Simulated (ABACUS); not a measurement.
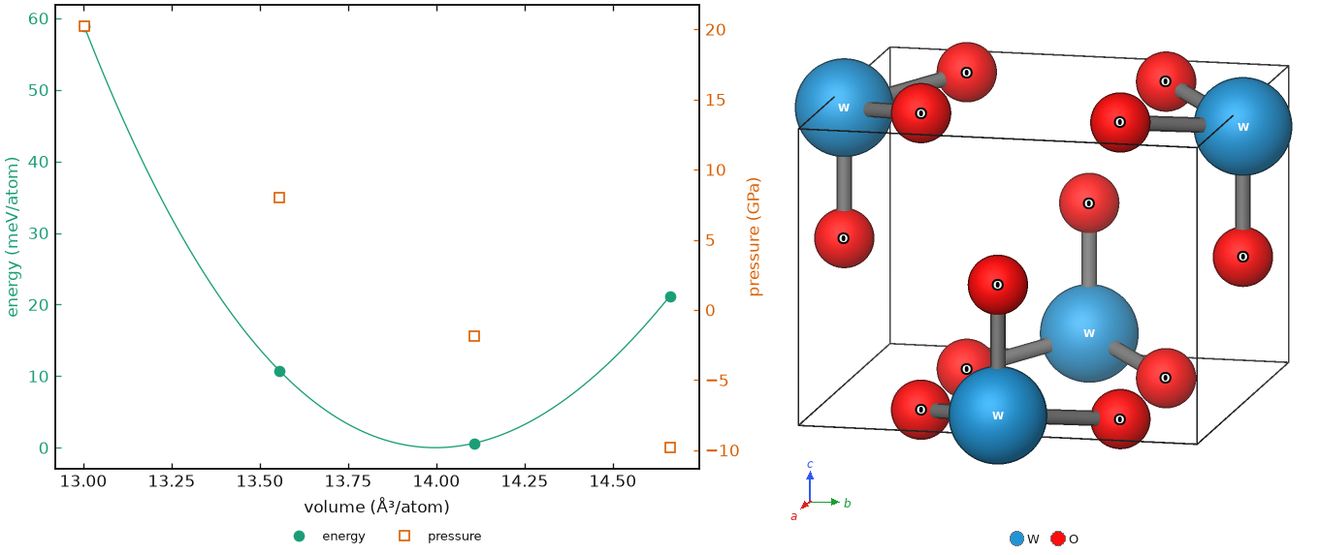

The figure shows the energy and pressure against volume for WO₃, space group P4/nmm (No. 129). The conventional cell is drawn beside the plot.

Cell as given: a = 5.303 Å, b = 5.303 Å, c = 3.935 Å, α = 90.00°, β = 90.00°, γ = 90.00°; 8 atoms.

Computed with ABACUS 3.10.1: DFT in plane waves or numerical atomic orbitals with pseudopotentials, no spin polarisation; energies at scaled volumes of the given cell, shape and fractions fixed, counted from the fit's minimum, third-order Birch-Murnaghan fit. Level: PBEsol.

k mesh 4×4×6; occupations Fermi–Dirac; smearing width 0.05 eV; potentials SPMS ONCV 1.0 PBE; wave cutoff 1143 eV; density cutoff 4572 eV; program settings basis pw.

Q: Give the fitted equation-of-state parameters.

A: A third-order Birch–Murnaghan fit gives V0 = 14.00 Å³/atom, B0 = 234 GPa and B′ = 4.4.

Q: How does the pressure vary with volume?

A: It falls from 20.25 GPa at volume 13.00 Å³/atom to −9.82 GPa at 14.66 Å³/atom, and changes sign near 14.00 Å³/atom.

Keep in mind: shape and atomic fractions are frozen while scaling, which makes layered, chain and framework solids too stiff.

Run times: 4 of the runs behind this (PBEsol equation of state; inputs of 8 atoms) took 84 to 97 s of wall time each, on 4 MPI ranks of Intel Xeon Platinum 8175M (Skylake/Cascade Lake). The hosts were shared with other jobs.
